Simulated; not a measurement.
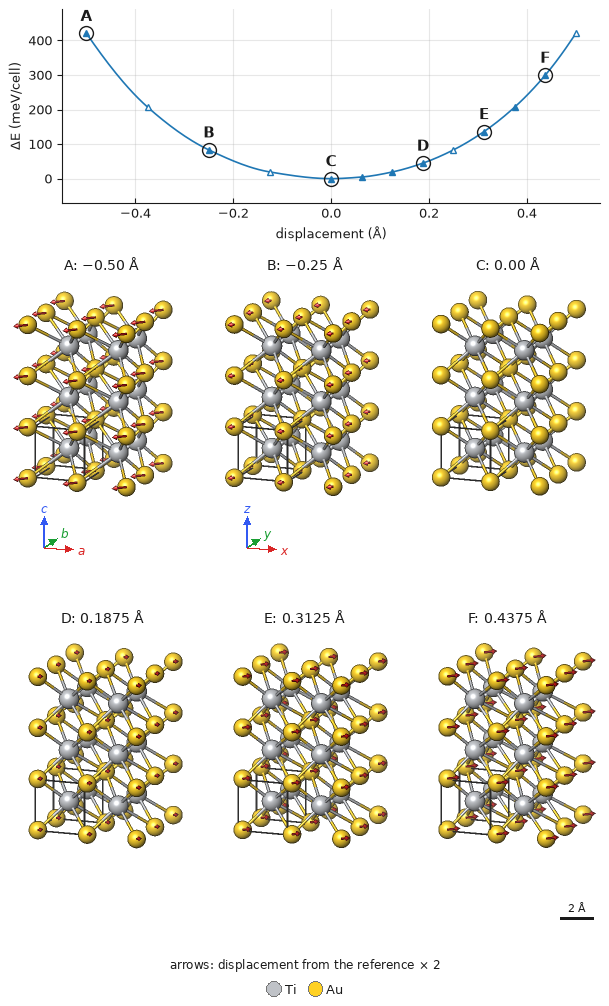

A scan of solid TiAu (Pm-3m): the whole Au sublattice is shifted rigidly, along Cartesian [1 1 0], all else fixed. The lettered frames are marked on the plot. Hollow markers are points alike by symmetry, not computed again. A ball-and-stick model of the cell of the calculation, repeated 2 × 2 × 3 with one cell outlined, seen slightly off an axis. Red arrows: displacements from the reference.

Method: DFT PBEsol, scalar-relativistic, plane waves, PAW. (plane-wave cutoff 420 eV; k-point mesh 14 × 14 × 14; occupations gaussian; smearing width 0.15 eV; no spin polarisation). Energies (free energies at the smearing named) are counted from the cell as listed in its source, which wasn't relaxed.

Read off the main features of the energy profile.

The lowest computed point lies at the displacement 0.00 Å (0 meV/cell). A fit over the points gives a curvature at zero of about 2.5 eV/Å² per cell. The well is symmetric. At the highest point the shortest interatomic distance is 2.43 Å, against 2.82 Å in the reference. The distortion takes the space group from Pm-3m to Amm2.

Cost: 9 of the runs behind this (PBEsol single point; inputs of 2 atoms) needed 5.3 to 28 s of wall time each (median 27 s), on one thread of Arm Neoverse V1. Launch command: `dft run input.yaml --threads 1 --pin off --max-ram 2560MiB --backend cpu --events-out ev --progress --plain --runs-dir out`. The hosts were shared with other jobs. The program was a development build.
